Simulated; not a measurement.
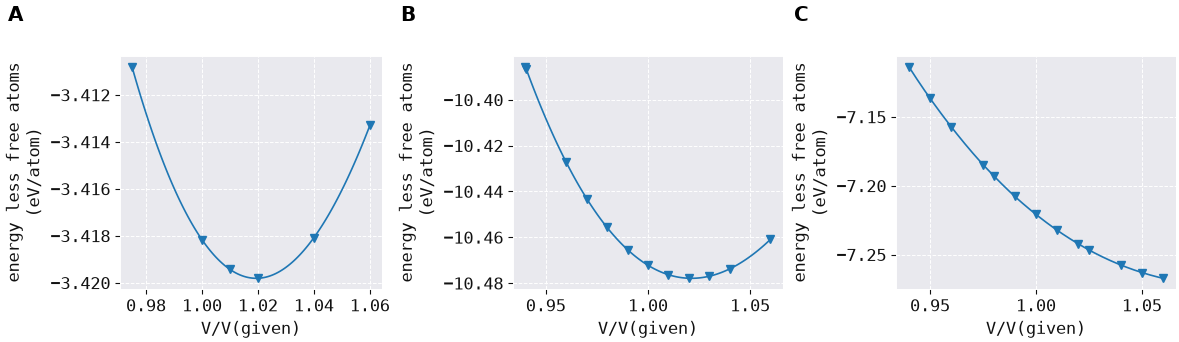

Each panel shows the energy less free atoms against V/V(given) for one of these solids: AlN, Fm-3m (No. 225), 7.7 Å³/atom; WC, P-6m2 (No. 187), 10.3 Å³/atom; ZnS, F-43m (No. 216), 19.8 Å³/atom.

Computed with an electronic-structure code: periodic Kohn-Sham DFT of a crystal at fixed atoms, scaled to the stated factor times the given cell; pressure positive in compression, energy less spherical unpolarised free atoms. Level: PBE.

Which panel belongs to which solid?

Answer. A is ZnS (energy less free atoms from −3.4198 eV/atom to −3.4108 eV/atom, V0 20.17 Å³/atom, B0 69.8 GPa); B is WC (energy less free atoms from −10.4779 eV/atom to −10.3856 eV/atom, V0 10.53 Å³/atom, B0 384 GPa); C is AlN (energy less free atoms from −7.2672 eV/atom to −7.1136 eV/atom).

For AlN, limits of the calculation: the volumes run don't bracket the minimum of the energy, so any equilibrium value is extrapolated.

For WC, limits of the calculation: no spin-orbit coupling on heavy atoms; the atomic fractions, and in a volume scan the shape, are frozen while scaling, which makes layered, chain and framework solids too stiff.

Cost: 31 timed runs behind this (inputs of 2 atoms) took 2.4 to 43 s of wall time each (median 15 s), on one thread of Arm Neoverse V2 or Intel Xeon 6975P-C (Granite Rapids). The hosts were shared, so the times are rough. The program was a development build.
